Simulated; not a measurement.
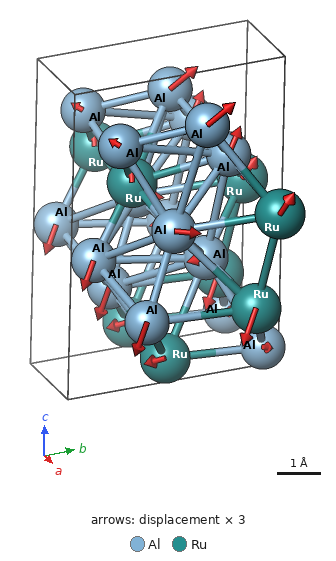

This is a relaxation of crystalline Al$_{2}$Ru (built on the database structure type). The starting structure is drawn; red arrows show the displacements (the part carried along by the change of the cell is left out), 3 times their true length.

A ball-and-stick model of the cell of the calculation, reduced to other axes, repeated 2 × 1 × 1 with one cell outlined, seen slightly off an axis. Lengths and directions refer to the drawn axes.

Case: shaken.

The calculation used DFT, PBEsol, plane waves, PAW.

Input file:
```yaml
crystal:
  lattice:
    - [0.0002869426, 3.9293950008, 4.4452076655]
    - [2.3877568889, 0.0022405699, 4.4433242213]
    - [4.6974126981, 7.8086140288, 0.0459296439]
  atoms:
    - { symbol: Al, position: [0.0737519864, 0.3469168788, 0.0571308541] }
    - { symbol: Al, position: [0.3852966435, 0.0515803343, 0.2341053107] }
    - { symbol: Al, position: [0.167735348, 0.8280182384, 0.0929971041] }
    - { symbol: Al, position: [0.8484183023, 0.100215087, 0.403149754] }
    - { symbol: Ru, position: [0.7555034009, 0.6865580179, 0.3962297036] }
    - { symbol: Ru, position: [0.4457363516, 0.5026730165, 0.2855050637] }
    - { symbol: Al, position: [0.1351975939, 0.4009066876, 0.506729333] }
    - { symbol: Al, position: [0.4581237094, 0.0810578136, 0.6712973918] }
    - { symbol: Al, position: [0.1885488227, 0.8311755182, 0.5822154798] }
    - { symbol: Al, position: [0.83158237, 0.1400432504, 0.9059559645] }
    - { symbol: Ru, position: [0.7516590795, 0.7717157487, 0.8679572114] }
    - { symbol: Ru, position: [0.5883600977, 0.4592987751, 0.713517884] }
kpoints:
  mp_grid: { grid: [6, 6, 2] }
hamiltonian:
  xc: pbesol
scf:
  occupations: { method: fermi_dirac, width: 0.05 }
relax:
  f_tol: 0.01
  cell: {}
  max_steps: 120
output:
  write_density: true
  write_potential: true
  elf: true
  volumetric_format: npy
```

What happened in the run?

Over 4 accepted moves (5 points after the start) the energy falls by 450 meV per atom. The largest force component goes from 5.3 to 0.0017 eV/Å. The pressure goes from 12.49 to 0.00 GPa. At 1 point the geometry stayed and the basis and grid were re-selected for the new cell (energy shift of less than 0.05 meV per atom at most each time). The largest move relative to the cell is that of Ru12, 0.34 Å along [3 −2 −2]. Largest moves by element: Ru 0.34 Å, Al 0.32 Å. The drawn cell changes at constant volume: a 4.596 → 4.629 Å (+0.7 %), b 5.044 → 4.976 Å (−1.4 %), c 7.514 → 7.565 Å (+0.7 %), α 77.3° → 77.4°, β 83.3° → 82.0°, γ 75.8° → 76.1°. Near-neighbour distances that change, for instance: Al1–Ru12 3.151 → 2.566 Å, Ru6–Al7 2.052 → 2.566 Å, Ru5–Ru12 2.689 → 3.188 Å, Al1–Al3 2.949 → 2.594 Å. New near contacts form: Al1–Ru12 (3.15 → 2.57 Å). The space group (tolerance 0.01 Å) goes from P1 (No. 1) to Fddd (No. 70). Cost: 15 s on 1 × NVIDIA H100 80GB HBM3 with 2 threads of AMD EPYC 7R13 Processor (Zen 3), on a shared host, peak memory 1.4 GiB.
